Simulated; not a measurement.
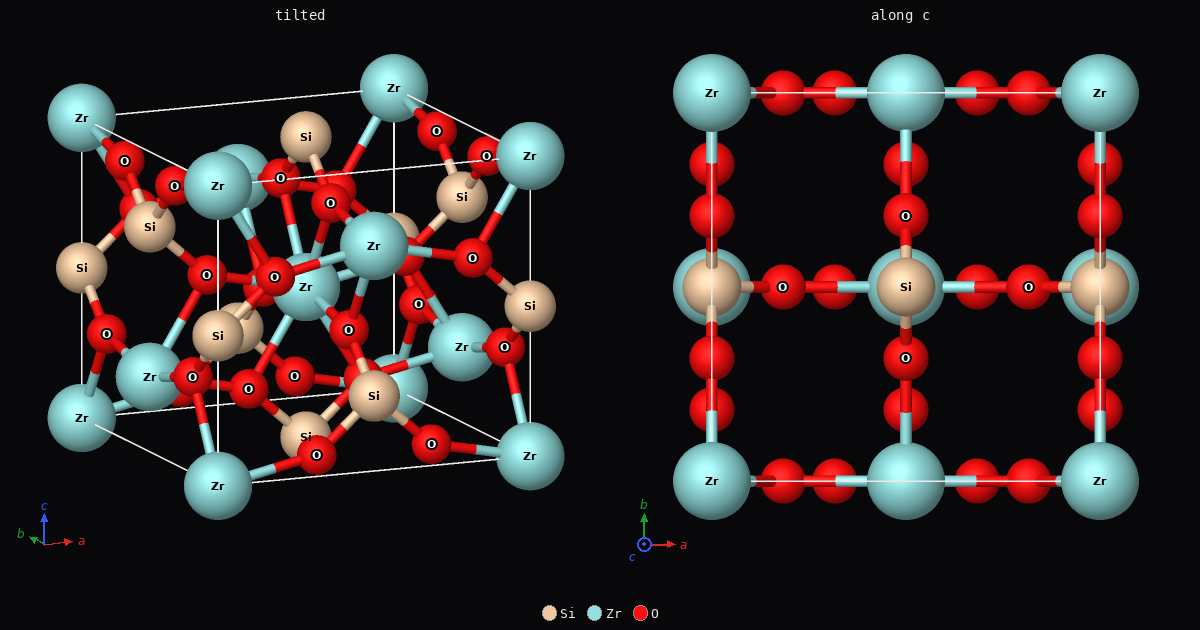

Ball-and-stick drawing of the structure, looking slightly off an axis and along the c axis. The edges of the conventional unit cell are marked. Cell: a = 6.73 Å, b = 6.73 Å, c = 6.07 Å, α = 90.00°, β = 90.00°, γ = 90.00°.

About the cell: it is a structure as deposited in the Crystallography Open Database, scaled to 104.2 % of the listed volume, and it is unrelaxed. It was run through an electronic-structure code as a DFT input.

### State composition, symmetry and coordination.

The stoichiometry is ZrSiO4. It belongs to space group I4_1/amd (No. 141) and has a body-centred tetragonal lattice. Counting shared atoms by their share gives 4 Zr, 4 Si, 16 O, or 24 atoms. Each Si atom is coordinated by four O in a distorted tetrahedral arrangement at about 1.6 Å. About every Zr there are eight O at about 2.2 to 2.3 Å. The O atoms are each bonded to two Zr and one Si (about 2.2 to 2.3 Å to Zr, 1.6 Å to Si). Not all metal-metal contacts are counted. The bonds build a three-dimensional framework.

Theory: DFT, PAW plane waves, PBE. Numerical settings: 420 eV cutoff, k-points about 0.23 Å⁻¹ apart, Fermi-Dirac smearing of 0.1 eV, no spin polarisation.

### What is the electronic character?

An insulator at this level, with a gap of 4.44 eV on the k-mesh.

### State the Bader charges by element.

Zr +2.68 e; Si +3.24 e; O -1.48 e.

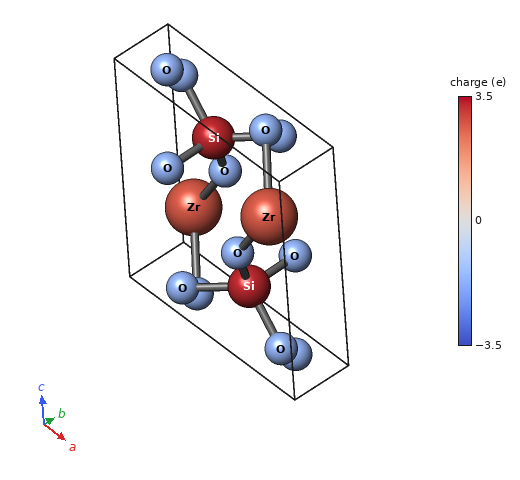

The atoms coloured by those charges. The run's cell of 12 atoms is drawn, so axes and origin can differ from the first picture.

### Is this the optimised geometry for these settings?

No. The largest force is 0.18 eV/Å, on O. The pressure is -4.5 GPa, so the cell would contract.

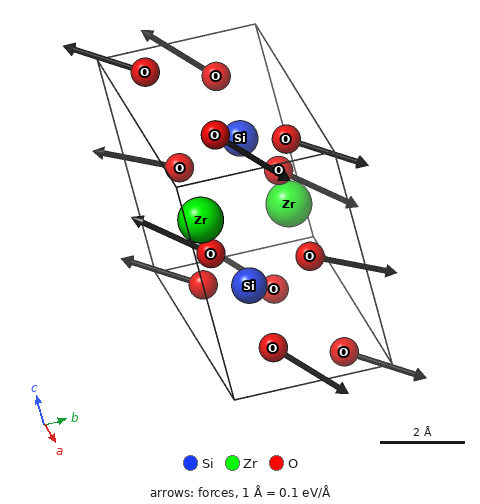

The forces as arrows. The run's cell of 12 atoms is drawn, so axes and origin can differ from the first picture.

The run behind this (12 atoms in its input) took 2.5 min on one thread (processor not recorded). The program was a development build.
